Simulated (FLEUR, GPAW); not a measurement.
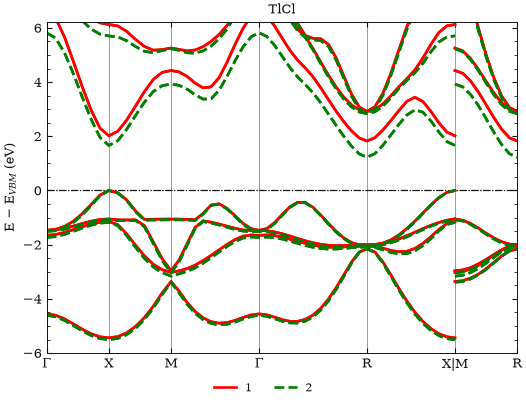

Band structures of CsCl-type TlCl, space group Pm-3m (No. 221), 2 atoms in the cell (cubic a = 3.834 Å), by two methods on the same cell. Each is counted from its own valence-band top.

Q: Which curve is which? The methods: PBE+SOC (FLEUR), PBEsol+SOC (GPAW).

A: 1 is PBE+SOC (FLEUR); 2 is PBEsol+SOC (GPAW). PBE+SOC (FLEUR) gives a gap of 1.83 eV along the path and PBEsol+SOC (GPAW) gives a gap of 1.23 eV along the path.

Settings. PBE+SOC (FLEUR): all-electron, spin-orbit coupling, no magnetisation, 5×5×5 k mesh, Fermi-Dirac smearing of 0.05 eV (FLEUR MaX-R8.1 (later development tree)). PBEsol+SOC (GPAW): PAW data sets generated in the run's folder for this functional, spin-orbit coupling, no magnetisation, 7×7×7 k mesh, 600 eV cutoff, Fermi-Dirac smearing of 0.05 eV (GPAW 26.7.0).

The two runs differ in program as well. LDA, GGA and most meta-GGA functionals understate gaps. PBEsol+SOC (GPAW): spin-orbit coupling was added after a scalar SCF, so levels and gaps hold it while energy, forces, pressure and moments don't. PBEsol+SOC (GPAW): this program's spin-orbit splittings come out too wide for heavy elements.

Wall time with 2 atoms in the input: PBEsol band structure in GPAW, 91 s on one thread of AMD EPYC 7571. Time covers all that its run computed. The hosts were shared with other jobs.
